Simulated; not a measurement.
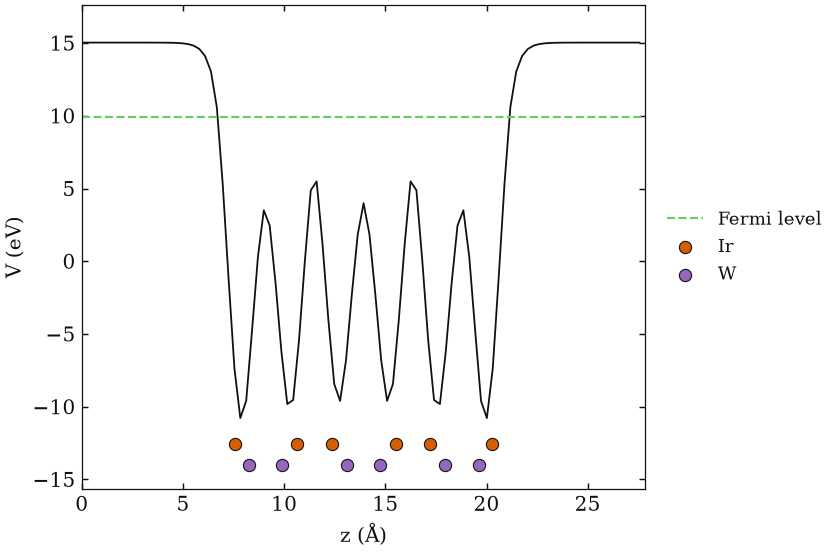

Plane-averaged electrostatic potential energy of an electron across the slab; circles at the bottom mark the heights of the atoms (positions after relaxation).

The material is a (001) slab cut from IrW (Pmma), ended by Ir planes, 12 atoms in the cell.

Level of theory: DFT PBE, scalar-relativistic, plane waves, PAW, no spin polarisation, 12×8×1 k mesh, 420 eV cutoff, Gaussian smearing of 0.1 eV.

What is the work function?

The work function is 5.08 eV, the same on both faces. The two vacuum levels agree, so the slab has no net dipole along its normal.

How thick are slab and vacuum?

The outermost atoms are 12.7 Å apart, which leaves 15.2 Å of vacuum in a cell 27.9 Å high.

Spin-orbit coupling is left out, which matters for Ir and W.

Cost: the PBE relaxation behind this (12 atoms in its input) took 4 min of wall time on 4 threads of Arm Neoverse V2, with a peak memory of 1.7 GiB. The host was shared with other jobs. The program was a development build.
